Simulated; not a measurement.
# Run report: AlN, geometry relaxation (part 1 of 3)

- system: AlN (slab, 16 atoms in the cell)
- method: DFT PBEsol, scalar-relativistic, plane waves, PAW, no spin polarisation

The structure derives from an entry of the Crystallography Open Database. The input holds or restrains some coordinates. It belongs to a series of runs on one base structure; here: upper atoms moved at random (sigma 0.25 Å), then relaxed.

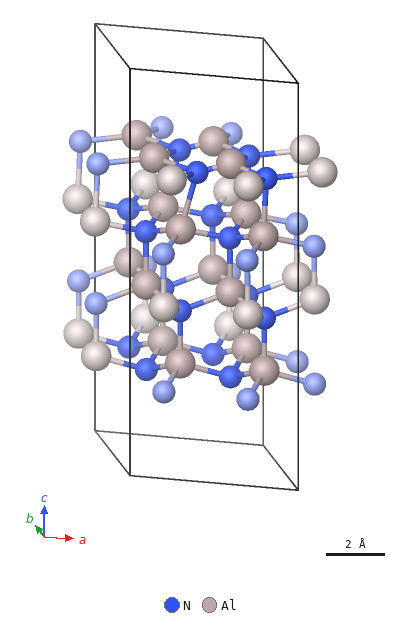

Fig. 1: The input geometry (ball-and-stick view of the 1 × 2 repeat of the cell, with the vacuum cut short, seen slightly off an axis; neighbours outside the cell are drawn fainter). An atom can appear more than once, as a periodic image. Near neighbours in the periodic cell (some may lie outside the picture): N has 3 Al at 1.89 Å; Al has 4 N at 1.79 to 2.15 Å; N has 4 Al at 1.25 to 2.15 Å; Al has 3 N at 1.25 to 2.07 Å.

Results in brief:

```json
{"quantity": "outcome", "value": "converged under the restraints of the input"}
{"quantity": "electrons treated", "value": "64"}
{"quantity": "free energy", "value": "−7239.6791 eV"}
{"quantity": "work function, top face", "value": "4.21 eV"}
{"quantity": "work function, bottom face", "value": "7.78 eV"}
{"quantity": "Fermi energy", "value": "0.506 eV"}
{"quantity": "gap on the k-point mesh", "value": "none (metallic)"}
{"quantity": "final volume", "value": "387.29 Å³"}
{"quantity": "work function (upper face)", "value": "4.21 eV"}
{"quantity": "largest force (length of the vector) at the end, held atoms and coordinates included", "value": "2.734 eV/Å"}
{"quantity": "hardware", "value": "2 threads of Intel Xeon (Sapphire Rapids), 32 GiB of memory available, shared host"}
{"quantity": "wall time", "value": "3.2 min (CPU time 6.4 min)"}
{"quantity": "peak memory", "value": "0.85 GiB"}
```

Notes:

Notes on the run: the exchange-correlation potential is rough where the density is thin.

The input:
```yaml
crystal:
  lattice:
    - [6.2273852928, 0.0, 0.0]
    - [-1.5568463232, 2.6965369313, 0.0]
    - [0.0, 0.0, 23.0632484656]
  atoms:
    - { symbol: "N", position: [0.1666666667, 0.6666666667, 0.3251926983] }
    - { symbol: "N", position: [0.6666666667, 0.6666666667, 0.3251926983] }
    - { symbol: Al, position: [0.3333333333, 0.3333333333, 0.350693167] }
    - { symbol: Al, position: [0.8333333333, 0.3333333333, 0.350693167] }
    - { symbol: "N", position: [0.3333333333, 0.3333333333, 0.4332307432] }
    - { symbol: "N", position: [0.8333333333, 0.3333333333, 0.4332307432] }
    - { symbol: Al, position: [0.1666666667, 0.6666666667, 0.4587312119] }
    - { symbol: Al, position: [0.6666666667, 0.6666666667, 0.4587312119] }
    - { symbol: "N", position: [0.1613487265, 0.6479275493, 0.5427020542] }
    - { symbol: "N", position: [0.6596514389, 0.6446064004, 0.5441834115] }
    - { symbol: Al, position: [0.3362047361, 0.3364698762, 0.5616256615] }
    - { symbol: Al, position: [0.826985424, 0.3257689505, 0.5625464577] }
    - { symbol: "N", position: [0.4376624442, 0.3825821878, 0.6516185886] }
    - { symbol: "N", position: [0.846745032, 0.3602659817, 0.6523114654] }
    - { symbol: Al, position: [0.2155942731, 0.6998605837, 0.6585062889] }
    - { symbol: Al, position: [0.6642939147, 0.6142745832, 0.6622719169] }
basis:
  ecutwfc: 420
kpoints:
  mp_grid: { grid: [5, 9, 1] }
hamiltonian:
  xc: pbesol
scf:
  occupations: { method: gaussian, width: 0.05 }
output:
  forces: true
  eigenvalues: true
  write_density: true
  write_potential: true
  elf: true
  volumetric_format: npy
relax:
  adjacent_minimum: "off"
  f_tol: 0.02
  max_steps: 90
  constraints: [{ sites: [0, 1, 2, 3, 4, 5, 6, 7] }]
efield:
  axis: 3
  dipole_correction: true
  ramp_width: 0.04
```

Launched with:
```bash
dft run input.yaml --threads 2 --pin off --max-ram 5120MiB --backend cpu --events-out ev --progress --plain --runs-dir out
```

Output:
```
Engine: dft, x86_64-unknown-linux-gnu
Pseudopotentials: kind: paw
Pseudopotential: N, paw, valence charge 5, recommended cutoff 420 eV (normal), N.paw
Pseudopotential: Al, paw, valence charge 3, recommended cutoff 420 eV (normal), Al.paw
Functional definition: PBEsol
  exchange = pbesol_x
  correlation = pbesol_c
Crystal: 16 atoms, lattice volume = 387.287 Å³
Basis set: ecut = 420 eV, 7585 PW (Γ), exchange–correlation on 90×48×320 points (8 copies of the dense FFT grid, shifted against one another)
Bands: 48, of which v1, the nominal top of the filled ones, is band 32 counted from 1 (31 counted from 0)
Symmetry: 1 space group operations
Space group: P1 (ITA 1), of the structure as read, at distance tolerance 7.3e-5 Å
k-points: 23 of 45 (time reversal used)
Non-local potential: N, projectors of the file, l = 0: 2, l = 1: 2, l = 2: 1
Non-local potential: Al, projectors of the file, l = 0: 2, l = 1: 2, l = 2: 1
PAW form: soft (Blöchl's): semilocal exchange-correlation on the pseudo side does not see the compensation charge
PAW frozen core: N, regenerated for the run's functional, and the local potential with it (the file was generated under x = pbe(κ = 0.804, μ = 0.2195149727645171), c = pbe(β = 0.06672455060314922))
PAW frozen core: Al, regenerated for the run's functional, and the local potential with it (the file was generated under x = pbe(κ = 0.804, μ = 0.2195149727645171), c = pbe(β = 0.06672455060314922))
PAW one-centre angular grid: N, 110 points (default); XC on 64 Gauss nodes
PAW one-centre angular grid: Al, 110 points (default); XC on 64 Gauss nodes
Initial density: superposition of atomic densities (neutral atoms: chi_scale 0, normalization atom), corrected by the library's trained network
Initial wavefunctions: pseudopotential atomic-orbital guess
Functional: x = pbesol(κ = 0.804, μ = 0.12345679012345678), c = pbesol(β = 0.046)
SCF iter   1: F=—  HF=-7229.657549 eV  |F-HF|=—  |Δ(HF+E_count)|=         —  Δρ=1.71e-2  dr2=1.83e1  ethr=1.77e-3  p=0.385 e·Å  D=1.80e-1 V/Å  ΔV_dip=-4.15 eV  dr2_dipole=1.13e1  V_vac-E_F(+/−)=3.19/7.34 eV  ⟨swp⟩=11.3  Hψ=7788  notcnv=0  defer=117
efield: sawtooth ramp at fractional position 0.9737 (placed from the atoms, in the widest stretch of the axis that holds none; the zero of the levels goes with the place), width 0.0400; the density the first Hamiltonian is built on has a dipole p = 0.385 e·Å; the dipole correction subtracts the counter field D = 1.80e-1 V/Å, which shifts the + side's vacuum level by -4.15 eV against the − side's; the planar-averaged density in the ramp window peaks in size at 1.1e-5 e/Å³
preconditioner: auto → LDOS  [insulator: Δε(μ)=0.191 eV  Ē_g=11.476 eV  σ=0.050 eV  W_gap=0.78  n_scr=42 (ndim 8)  ℏωp=15.1 eV  f_vac=0.504  D(μ)=2.05/eV (n_scr^D=6)  ε∞_Penn≈2.7  β→1.0]
SCF iter   2: F=—  HF=-7283.024811 eV  |F-HF|=—  |Δ(HF+E_count)|=    5.34e1  Δρ=1.63e-1  dr2=2.81e3  ethr=1.77e-3  p=1.242 e·Å  D=5.81e-1 V/Å  ΔV_dip=-13.39 eV  dr2_dipole=2.13e3  V_vac-E_F(+/−)=-1.89/11.50 eV  ⟨swp⟩=9.0  Hψ=3702  notcnv=0  defer=241  recentre
SCF iter   3: F=—  HF=-7229.391793 eV  |F-HF|=—  |Δ(HF+E_count)|=    5.36e1  Δρ=1.13e-2  dr2=9.34e0  ethr=1.77e-3  p=0.412 e·Å  D=1.93e-1 V/Å  ΔV_dip=-4.44 eV  dr2_dipole=5.45e0  V_vac-E_F(+/−)=2.98/7.43 eV  ⟨swp⟩=4.8  Hψ=2896  notcnv=0  defer=194
SCF iter   4: F=—  HF=-7229.057582 eV  |F-HF|=—  |Δ(HF+E_count)|=   3.34e-1  Δρ=4.48e-3  dr2=3.28e-1  ethr=1.77e-3  p=0.437 e·Å  D=2.04e-1 V/Å  ΔV_dip=-4.71 eV  dr2_dipole=3.13e-4  V_vac-E_F(+/−)=2.91/7.62 eV  ⟨swp⟩=1.5  Hψ=1322  notcnv=0  defer=229
SCF iter   5: F=—  HF=-7229.010405 eV  |F-HF|=—  |Δ(HF+E_count)|=   4.72e-2  Δρ=3.00e-3  dr2=2.48e-1  ethr=5.12e-4  p=0.452 e·Å  D=2.11e-1 V/Å  ΔV_dip=-4.88 eV  dr2_dipole=1.53e-1  V_vac-E_F(+/−)=2.88/7.75 eV  ⟨swp⟩=4.3  Hψ=2159  notcnv=0  defer=198
SCF iter   6: F=—  HF=-7228.996442 eV  |F-HF|=—  |Δ(HF+E_count)|=   1.40e-2  Δρ=1.95e-3  dr2=1.03e-1  ethr=3.88e-4  p=0.453 e·Å  D=2.12e-1 V/Å  ΔV_dip=-4.88 eV  dr2_dipole=7.57e-2  V_vac-E_F(+/−)=2.92/7.80 eV  ⟨swp⟩=2.8  Hψ=1240  notcnv=0  defer=198
SCF iter   7: F=—  HF=-7228.992802 eV  |F-HF|=—  |Δ(HF+E_count)|=   3.64e-3  Δρ=1.22e-3  dr2=4.15e-2  ethr=1.61e-4  p=0.451 e·Å  D=2.11e-1 V/Å  ΔV_dip=-4.86 eV  dr2_dipole=3.21e-2  V_vac-E_F(+/−)=2.99/7.84 eV  ⟨swp⟩=3.0  Hψ=1199  notcnv=0  defer=198
SCF iter   8: F=—  HF=-7228.991176 eV  |F-HF|=—  |Δ(HF+E_count)|=   1.63e-3  Δρ=7.16e-4  dr2=6.62e-3  ethr=6.49e-5  p=0.438 e·Å  D=2.05e-1 V/Å  ΔV_dip=-4.72 eV  dr2_dipole=4.36e-3  V_vac-E_F(+/−)=3.13/7.85 eV  ⟨swp⟩=1.4  Hψ=1194  notcnv=0  defer=201
SCF iter   9: F=—  HF=-7228.990998 eV  |F-HF|=—  |Δ(HF+E_count)|=   1.77e-4  Δρ=3.54e-4  dr2=1.95e-3  ethr=1.03e-5  p=0.427 e·Å  D=1.99e-1 V/Å  ΔV_dip=-4.60 eV  dr2_dipole=4.73e-4  V_vac-E_F(+/−)=3.26/7.86 eV  ⟨swp⟩=2.0  Hψ=1462  notcnv=0  defer=196
SCF iter  10: F=—  HF=-7228.991295 eV  |F-HF|=—  |Δ(HF+E_count)|=   2.97e-4  Δρ=1.43e-4  dr2=1.11e-4  ethr=3.04e-6  p=0.414 e·Å  D=1.93e-1 V/Å  ΔV_dip=-4.46 eV  dr2_dipole=3.32e-5  V_vac-E_F(+/−)=3.39/7.85 eV  ⟨swp⟩=3.1  Hψ=1733  notcnv=0  defer=196
SCF iter  11: F=—  HF=-7228.991299 eV  |F-HF|=—  |Δ(HF+E_count)|=   3.87e-6  Δρ=9.58e-5  dr2=4.99e-5  ethr=1.74e-7  p=0.412 e·Å  D=1.93e-1 V/Å  ΔV_dip=-4.44 eV  dr2_dipole=2.12e-5  V_vac-E_F(+/−)=3.40/7.85 eV  ⟨swp⟩=3.0  Hψ=2174  notcnv=0  defer=192
iter 12 did not close the SCF: its close was put off until two iterations running show no level that it waits for move by more than its bar (scf_convergence_deferred on its scf_iter line)
SCF iter  12: F=-7228.991293 eV  HF=-7228.991297 eV  |F-HF|=4.40e-6  |Δ(HF+E_count)|=   1.44e-6  Δρ=3.99e-5  dr2=9.29e-6  ethr=1.56e-8  p=0.412 e·Å  D=1.92e-1 V/Å  ΔV_dip=-4.44 eV  dr2_dipole=9.52e-7  V_vac-E_F(+/−)=3.41/7.85 eV  ⟨swp⟩=31.5  Hψ=15242  notcnv=0
iter 13 did not close the SCF: its close was put off until two iterations running show no level that it waits for move by more than its bar (scf_convergence_deferred on its scf_iter line)
SCF iter  13: F=-7228.991299 eV  HF=-7228.991298 eV  |F-HF|=5.92e-7  |Δ(HF+E_count)|=   1.03e-6  Δρ=1.26e-5  dr2=9.49e-7  ethr=1.45e-8  p=0.411 e·Å  D=1.92e-1 V/Å  ΔV_dip=-4.43 eV  dr2_dipole=1.08e-8  V_vac-E_F(+/−)=3.41/7.85 eV  ⟨swp⟩=17.4  Hψ=10876  notcnv=0
SCF iter  14: F=-7228.991299 eV  HF=-7228.991299 eV  |F-HF|=5.44e-8  |Δ(HF+E_count)|=   7.09e-7  Δρ=7.12e-6  dr2=4.80e-7  ethr=1.48e-9  p=0.411 e·Å  D=1.92e-1 V/Å  ΔV_dip=-4.43 eV  dr2_dipole=1.24e-7  V_vac-E_F(+/−)=3.41/7.85 eV  ⟨swp⟩=15.0  Hψ=9820  notcnv=0
SCF 1 converged in 14 iterations: F = -7228.991299 eV  dr2 = 4.80e-7
  greatest PAW one-centre occupation: 0.832 electrons in one spin orbital (limit 2), on the N atom at site 12 (counted from 0), in its partial waves of l = 0
relax step   1: F+E_penalty+E_count = -7228.99129911 eV  Δ(F+E_penalty+E_count) = +0.000e0 eV  max|allowed force component| = 4.528e1 eV/Å  Δτ_max = 0.0000 Å  (14 SCF iters, dr2 threshold 1.00e-5 eV, accepted)
Initial density: handed on by an earlier stage of this run
Initial wavefunctions: those handed on with the density
iter 1 solved again at ethr=2.67e-3 eV; its pass at ethr=3.10e-3 eV (dr2=1.71e0 eV) is discarded
SCF iter   1: F=—  HF=-7237.130588 eV  |F-HF|=—  |Δ(HF+E_count)|=         —  Δρ=1.74e-2  dr2=1.71e0  ethr=2.67e-3  p=0.411 e·Å  D=1.92e-1 V/Å  ΔV_dip=-4.43 eV  dr2_dipole=2.94e-1  V_vac-E_F(+/−)=3.44/7.87 eV  ⟨swp⟩=1.0  Hψ=5297  notcnv=0  defer=169
efield: sawtooth ramp at fractional position 0.9737 (handed on by an earlier solve), width 0.0400; the density the first Hamiltonian is built on has a dipole p = 0.411 e·Å; the dipole correction subtracts the counter field D = 1.92e-1 V/Å, which shifts the + side's vacuum level by -4.43 eV against the − side's; the planar-averaged density in the ramp window peaks in size at 4.8e-6 e/Å³
preconditioner: auto → LDOS  [metal: Δε(μ)=0.033 eV  Ē_g=11.487 eV  σ=0.050 eV  W_gap=0.35  n_scr=42 (ndim 8)  ℏωp=15.1 eV  f_vac=0.495  D(μ)=8.25/eV (n_scr^D=36)  β→1.0]
SCF iter   2: F=—  HF=-7237.010835 eV  |F-HF|=—  |Δ(HF+E_count)|=   1.20e-1  Δρ=1.28e-2  dr2=1.15e0  ethr=2.67e-3  p=0.405 e·Å  D=1.89e-1 V/Å  ΔV_dip=-4.36 eV  dr2_dipole=2.97e-2  V_vac-E_F(+/−)=3.49/7.86 eV  ⟨swp⟩=3.5  Hψ=2108  notcnv=0  defer=173
SCF iter   3: F=—  HF=-7236.683162 eV  |F-HF|=—  |Δ(HF+E_count)|=   3.28e-1  Δρ=3.56e-3  dr2=1.50e-1  ethr=1.80e-3  p=0.392 e·Å  D=1.83e-1 V/Å  ΔV_dip=-4.23 eV  dr2_dipole=4.39e-2  V_vac-E_F(+/−)=3.63/7.85 eV  ⟨swp⟩=3.1  Hψ=2150  notcnv=0  defer=205
SCF iter   4: F=—  HF=-7236.663263 eV  |F-HF|=—  |Δ(HF+E_count)|=   1.99e-2  Δρ=1.38e-3  dr2=1.24e-2  ethr=2.34e-4  p=0.388 e·Å  D=1.81e-1 V/Å  ΔV_dip=-4.18 eV  dr2_dipole=2.96e-3  V_vac-E_F(+/−)=3.67/7.85 eV  ⟨swp⟩=2.8  Hψ=1793  notcnv=0  defer=205
SCF iter   5: F=—  HF=-7236.661983 eV  |F-HF|=—  |Δ(HF+E_count)|=   1.28e-3  Δρ=6.23e-4  dr2=3.69e-3  ethr=1.93e-5  p=0.386 e·Å  D=1.81e-1 V/Å  ΔV_dip=-4.16 eV  dr2_dipole=1.62e-3  V_vac-E_F(+/−)=3.68/7.85 eV  ⟨swp⟩=2.9  Hψ=2022  notcnv=0  defer=205
SCF iter   6: F=—  HF=-7236.662054 eV  |F-HF|=—  |Δ(HF+E_count)|=   7.11e-5  Δρ=2.71e-4  dr2=7.76e-4  ethr=5.76e-6  p=0.385 e·Å  D=1.80e-1 V/Å  ΔV_dip=-4.15 eV  dr2_dipole=3.50e-4  V_vac-E_F(+/−)=3.70/7.84 eV  ⟨swp⟩=2.2  Hψ=1440  notcnv=0  defer=205
SCF iter   7: F=—  HF=-7236.662121 eV  |F-HF|=—  |Δ(HF+E_count)|=   6.62e-5  Δρ=1.33e-4  dr2=1.21e-4  ethr=1.21e-6  p=0.384 e·Å  D=1.79e-1 V/Å  ΔV_dip=-4.13 eV  dr2_dipole=2.44e-5  V_vac-E_F(+/−)=3.71/7.84 eV  ⟨swp⟩=2.0  Hψ=1242  notcnv=0  defer=205
SCF iter   8: F=-7236.662127 eV  HF=-7236.662142 eV  |F-HF|=1.58e-5  |Δ(HF+E_count)|=   2.18e-5  Δρ=6.41e-5  dr2=2.62e-5  ethr=1.56e-7  p=0.383 e·Å  D=1.79e-1 V/Å  ΔV_dip=-4.13 eV  dr2_dipole=1.44e-6  V_vac-E_F(+/−)=3.71/7.84 eV  ⟨swp⟩=27.7  Hψ=14393  notcnv=0
SCF 2 converged in 8 iterations: F = -7236.662127 eV  dr2 = 2.62e-5
[... from here on the iterations of each SCF are left out, up to the last one ...]
relax step   2: F+E_penalty+E_count = -7236.66212656 eV  Δ(F+E_penalty+E_count) = -7.671e0 eV  max|allowed force component| = 1.591e1 eV/Å  Δτ_max = 0.1943 Å  (8 SCF iters, dr2 threshold 1.00e-4 eV, accepted)
efield: sawtooth ramp at fractional position 0.9737 (handed on by an earlier solve), width 0.0400; the density the first Hamiltonian is built on has a dipole p = 0.383 e·Å; the dipole correction subtracts the counter field D = 1.79e-1 V/Å, which shifts the + side's vacuum level by -4.13 eV against the − side's; the planar-averaged density in the ramp window peaks in size at 4.3e-6 e/Å³
preconditioner: auto → LDOS  [metal: Δε(μ)=0.031 eV  Ē_g=11.547 eV  σ=0.050 eV  W_gap=0.32  n_scr=42 (ndim 8)  ℏωp=15.1 eV  f_vac=0.489  D(μ)=7.66/eV (n_scr^D=34)  β→1.0]
SCF 3 converged in 9 iterations: F = -7238.892697 eV  dr2 = 1.86e-5
  Residual-converged pass: ⟨swp⟩=1.0  Hψ=1196  notcnv=0  max |occ|·‖R‖ = 7.1e-9 eV (tolerance 1.0e-8 eV)  dr2=1.86e-5  dr2_onsite=3.80e-7  max |Δocc| = 2.5e-10
relax step   3: F+E_penalty+E_count = -7238.89269654 eV  Δ(F+E_penalty+E_count) = -2.231e0 eV  max|allowed force component| = 6.078e0 eV/Å  Δτ_max = 0.1904 Å  (9 SCF iters, dr2 threshold 1.00e-4 eV, accepted)
efield: sawtooth ramp at fractional position 0.9737 (handed on by an earlier solve), width 0.0400; the density the first Hamiltonian is built on has a dipole p = 0.359 e·Å; the dipole correction subtracts the counter field D = 1.68e-1 V/Å, which shifts the + side's vacuum level by -3.87 eV against the − side's; the planar-averaged density in the ramp window peaks in size at 3.7e-6 e/Å³
preconditioner: auto → LDOS  [metal: Δε(μ)=0.028 eV  Ē_g=11.538 eV  σ=0.050 eV  W_gap=0.29  n_scr=42 (ndim 8)  ℏωp=15.1 eV  f_vac=0.486  D(μ)=8.77/eV (n_scr^D=42)  β→1.0]
SCF 4 converged in 10 iterations: F = -7239.590421 eV  dr2 = 1.10e-5
  Residual-converged pass: ⟨swp⟩=1.0  Hψ=1196  notcnv=0  max |occ|·‖R‖ = 7.1e-9 eV (tolerance 1.0e-8 eV)  dr2=1.10e-5  dr2_onsite=2.52e-7  max |Δocc| = 3.3e-10
```
